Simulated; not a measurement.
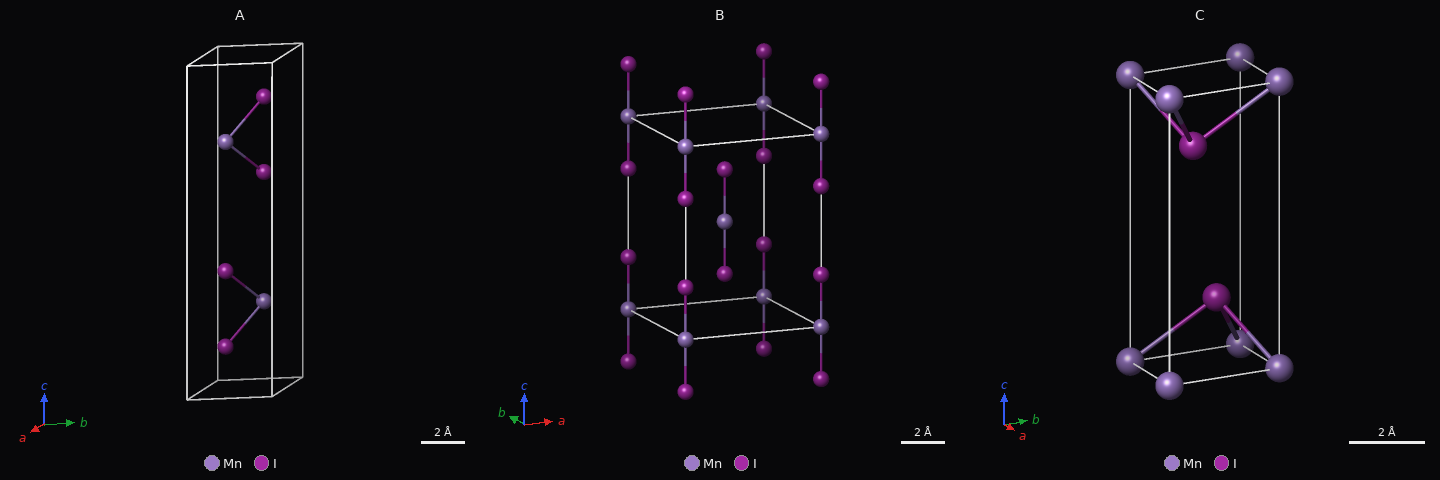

Three structures of MnI₂, each relaxed to rest (conventional cells in solid outline, small ones repeated, each panel with its own scale). Method: DFT PBE, scalar-relativistic, plane waves, PAW, with collinear spins.

Name the structure in each panel.

Answer. A: 2H molybdenite (MoS₂) type, P6_3/mmc; B: 6 atoms a cell on a body-centred tetragonal lattice, I4/mmm; C: cadmium iodide (CdI₂, 1T) type, P-3m1.

Which of these is lowest in energy, and how far above it do the others lie?

Answer. C, then A (+135 meV/atom) and B (+394 meV/atom), energies at zero smearing.

Collect the results in a table.

Answer.
| panel | structure | E − E(lowest) (meV/atom) | volume (Å³/atom) | gap (eV) |
| --- | --- | --- | --- | --- |
| C | P-3m1 | 0 | 39.0 | 1.18 |
| A | P6_3/mmc | 135 | 37.8 | 1.16 |
| B | I4/mmm | 394 | 73.5 | 1.61 |

Some of these may be structure types tried for this composition rather than known phases, and the most stable form need not be among them. Gaps are taken on the k-mesh, the band path or extra points of each run.

Timing: 3 timed runs behind this (PBE cell relaxation; inputs of 3 to 6 atoms) took 2.4 to 9.4 min of wall time each, on one thread of various Arm Neoverse and Intel Xeon processors. The hosts were shared, so the times are rough. The program was a development build.
